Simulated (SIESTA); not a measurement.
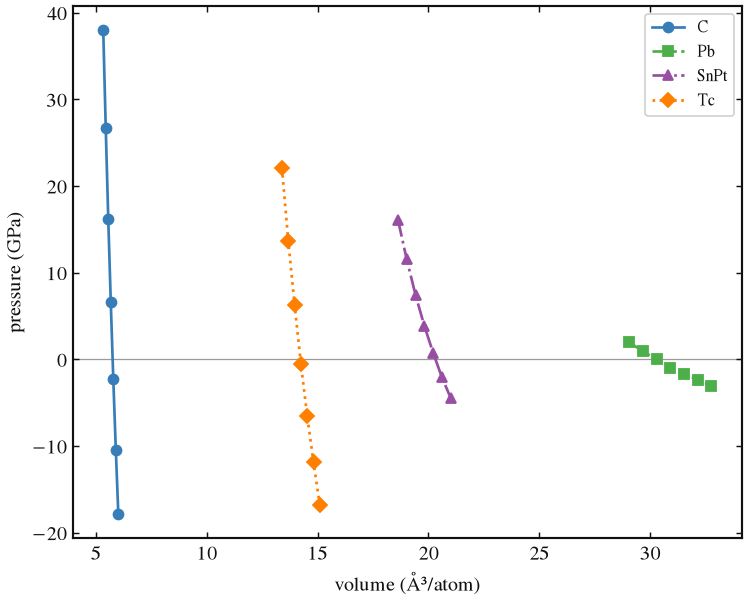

Computed with SIESTA 5.4.2: DFT in numerical atomic orbitals with pseudopotentials, no spin polarisation; energies at scaled volumes of the given cell, shape and fractions fixed, counted from the fit's minimum, third-order Birch-Murnaghan fit. Level: PBEsol.

```csv
setting,value
occupations,Fermi–Dirac
smearing width,0.05 eV
potentials,"PseudoDojo 0.4 standard, converted to PSML, two zetas on semicore shells"
```

**Figure.** Pressure against volume, with one curve for each compound, for C, Pb, SnPt and Tc (all in space group P6_3/mmc (No. 194)).

Settings that differ: C: k mesh 12×12×7; Pb: k mesh 9×9×3; SnPt: k mesh 8×8×5; Tc: k mesh 11×11×3.

The fitted equilibrium volumes, smallest first, are C 5.755, Tc 14.226, SnPt 20.309, Pb 30.259 Å³/atom. The fitted bulk moduli, smallest first, are Pb 44.6, SnPt 146.8, Tc 320.8, C 439.7 GPa. For C, the pressure falls from 38.02 GPa at volume 5.3318 Å³/atom to −17.87 GPa at 6.0124 Å³/atom, and changes sign near 5.76 Å³/atom. For Pb, the pressure falls from 1.95 GPa at volume 29.06 Å³/atom to −3.06 GPa at 32.77 Å³/atom, and changes sign near 30.29 Å³/atom. For SnPt, the pressure falls from 16.11 GPa at volume 18.63 Å³/atom to −4.45 GPa at 21.00 Å³/atom, and changes sign near 20.32 Å³/atom.

Caveats: mulliken charges of long orbitals; short basis over semicore shells (SnPt); spin-orbit coupling left out, heavy elements (Pb, SnPt); the atomic fractions, and in a volume scan the shape, are frozen while scaling, which makes layered, chain and framework solids too stiff.

Cost: 4 timed runs behind this (PBEsol equation of state; inputs of 4 atoms) took 8.5 to 16 min of wall time each, on one thread of Arm Neoverse V1 or Arm Neoverse V2. The hosts were shared with other jobs, which can slow a run.
